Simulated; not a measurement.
Given this structure:

Space group P4_2/mnm (No. 136). a = 5.627 Å, b = 5.627 Å, c = 3.201 Å, α = 90.00°, β = 90.00°, γ = 90.00°
```json
{"atom": "Zr", "site": "4f", "symmetry": "m.2m", "x": "0.3165", "y": "0.3165", "z": "0.0000"}
{"atom": "N", "site": "2a", "symmetry": "m.mm", "x": "0.0000", "y": "0.0000", "z": "0.0000"}
```

### Summarise the structure in words.

Chemical formula Zr₂N. It belongs to space group P4_2/mnm (No. 136) and has a primitive tetragonal lattice. Cell content 4 Zr, 2 N; Z = 2. Counting contacts within bonding distance, the coordination numbers are Zr 6 and N 6. Some metal-metal contacts may not be counted.

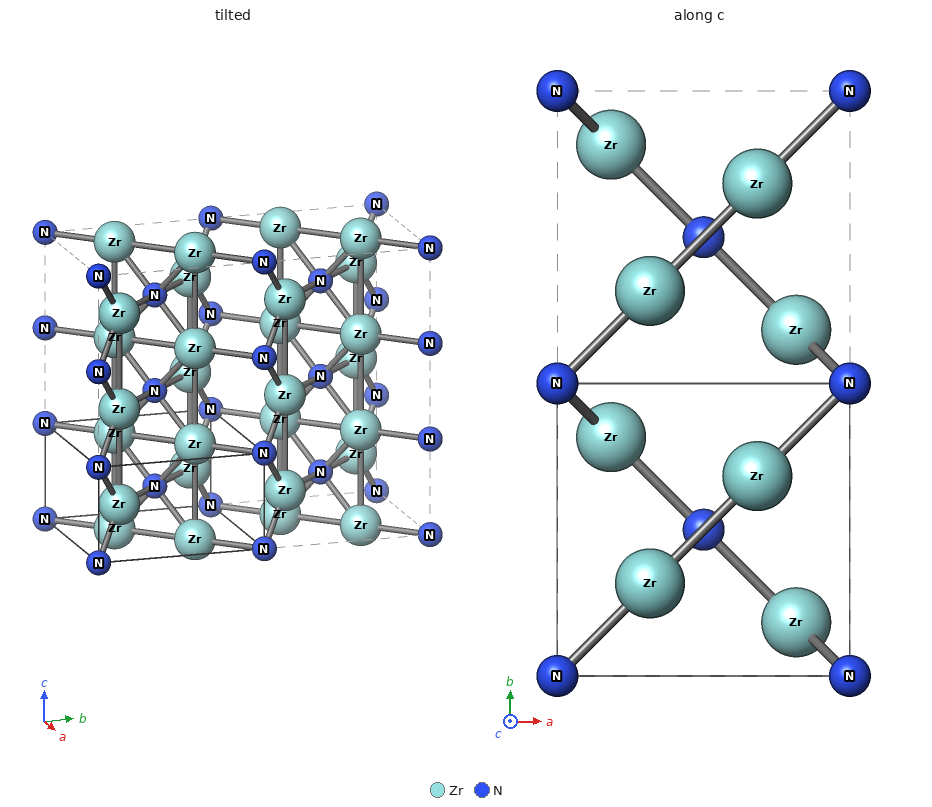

Ball-and-stick drawing of the structure, looking slightly off an axis and along the c axis. One conventional unit cell is drawn solid; the view covers 1×2×3 cells.

The starting point was a structure listed in the Materials Project. It was relaxed with DFT r2SCAN, scalar-relativistic, plane waves, PAW.

Cost: the r2SCAN cell relaxation behind this (6 atoms in its input) took 25 s of wall time on one thread of Arm Neoverse V2, with a peak memory of 0.53 GiB. The host was shared with other jobs. The program was a development build.
